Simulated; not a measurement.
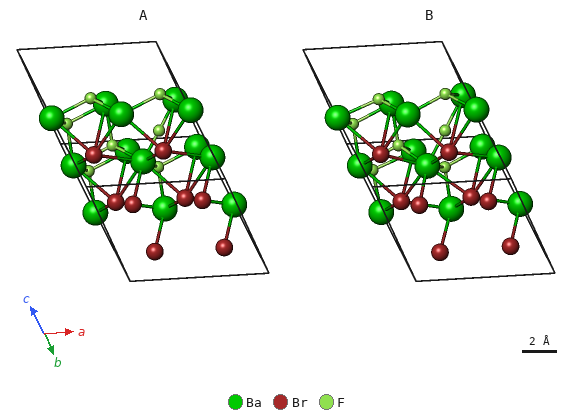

Two geometries of a defect cell of composition Ba8Br8F7 (cell charge +1) (started half-way along a vacancy jump, in the symmetry of that start), drawn at one scale. One is the start of a relaxation, the other its converged end. A ball-and-stick model of the cell of the calculation (origin shifted), seen from a free direction.

These are results of an electronic-structure code, DFT PBEsol, scalar-relativistic, plane waves, PAW, not measurements. Settings: plane-wave cutoff 420 eV; k-point mesh 4 × 4 × 4; occupations gaussian; smearing width 0.05 eV; no spin polarisation; atoms relaxed in a fixed cell; force threshold 0.02 eV/Å; at most 60 steps.

Which geometry has the lower energy?

Structure B is the relaxed one. The energy falls by 1.299 eV per cell of the calculation in 4 geometry steps. Largest force component: 3.1 eV/Å at the start, 0.0055 eV/Å at the end. The largest moves, 0.29 Å, are those of Ba atoms. By element the largest moves are Ba 0.29 Å, Br 0.15 Å, F 0.15 Å. The lattice vectors keep their values. Among the contacts that change: Ba–Br 4.017 → 4.381 Å, Ba–F 2.120 → 2.395 Å, Ba–Br 4.017 → 3.826 Å, Ba–Br 3.366 → 3.217 Å. Bond angles that change, for instance: Ba–Br–Ba 110.6° → 100.4°, Ba–F–Ba 106.7° → 115.0°, Ba–F–Ba 106.7° → 114.0°. The run took 3.1 min on 4 threads of Arm Neoverse V2, with other jobs on the host, peak memory 2.5 GiB.

Limits of the set-up: the cell is charged, on a uniform background, and energies carry no finite-size correction.
